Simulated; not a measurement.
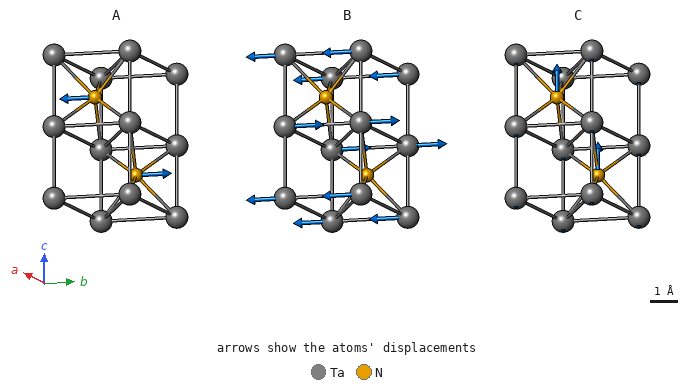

Modes of a crystal of TaN relaxed at 3 GPa, space group P6₃/mmc (No. 194), at the zone centre (one member of each degenerate set). The blue arrows give the relative displacements of the atoms. Style: ball-and-stick. Shown: the cell of the calculation, from a free direction.

The calculation used an electronic-structure code, DFT PBEsol, scalar-relativistic, plane waves, PAW.

The frequencies depend somewhat on the k-mesh and the smearing.

Q: Which are infrared-active and which Raman-active?

A: A is E₂g, Raman-active by symmetry (511 cm⁻¹). B is E₂u, silent by symmetry (neither infrared- nor Raman-active) (150 cm⁻¹). C is A₂u, infrared-active by symmetry (512 cm⁻¹). The crystal has a centre of inversion, so no mode is both. In a metal the free carriers screen the infrared response.

The PBEsol phonon run behind this took 5 min on one thread of Intel Xeon Platinum 8259CL (Skylake/Cascade Lake), with a peak memory of 2.1 GiB. The host was shared, and the program was a development build.
